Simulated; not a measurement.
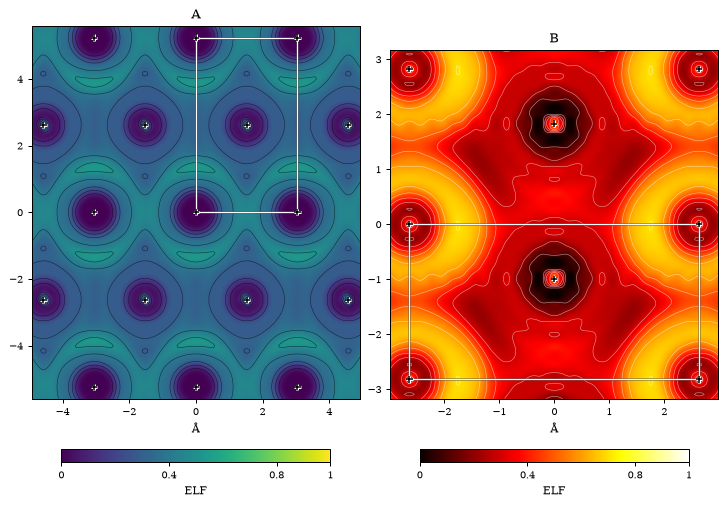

The electron localisation function of 2 systems, each on a plane through atoms (crosses mark nuclei in the plane).

All numbers below come from an electronic-structure code, Kohn-Sham DFT of a periodic cell, LDA, built-in PAW.

System 1: GaAs, the (100) plane of the conventional cell. Space group Pmm2; a cell that goes back to a database of computed crystals (as listed there, or changed since), not necessarily the ambient phase; computed pressure about −5 GPa in this cell.

```
As Ga
1.0
     2.67506    0.00000    0.00000
     0.00000    5.26948    0.00000
     0.00000    0.00000    2.82210
As Ga
1 1
Cartesian
  0.0000 0.0000 0.0017
  0.0000 2.6347 1.8326
```

System 2: GaSb, the (001) plane of the conventional cell. Space group Immm; a cell that goes back to a database of computed crystals (as listed there, or changed since), not necessarily the ambient phase.

```
CELL_PARAMETERS angstrom
3.04828 0.00000 0.00000
0.00000 5.24079 0.00000
0.00000 0.00000 5.66850
ATOMIC_POSITIONS crystal
Sb 0.00000 0.00000 0.50000
Sb 0.50000 0.50000 0.00000
Ga 0.00000 0.00000 0.00000
Ga 0.50000 0.50000 0.50000
```

Q: Which map belongs to which system?

A: Panel A is system 2, GaSb: the plane holds Sb and Ga. Sb–Sb (3.05 Å): the ELF is about 0.45 at the midpoint. Panel B is system 1, GaAs: the plane holds As and Ga. Ga–As (2.82 Å): the ELF is about 0.50 at the midpoint.

Of two timed runs behind this (LDA single point; inputs of 2 atoms), the shorter needed 1.8 s of wall time and the longer 3 s, on 2 threads of AMD EPYC 9R45 (Zen 5) or Intel Xeon Platinum 8488C (Sapphire Rapids). Launch command: `dft run input.yaml --threads 2 --pin off --max-ram 5632MiB --backend cpu --events-out ev --progress --plain --runs-dir out`. The hosts were shared, so the times are rough. The program was a development build.
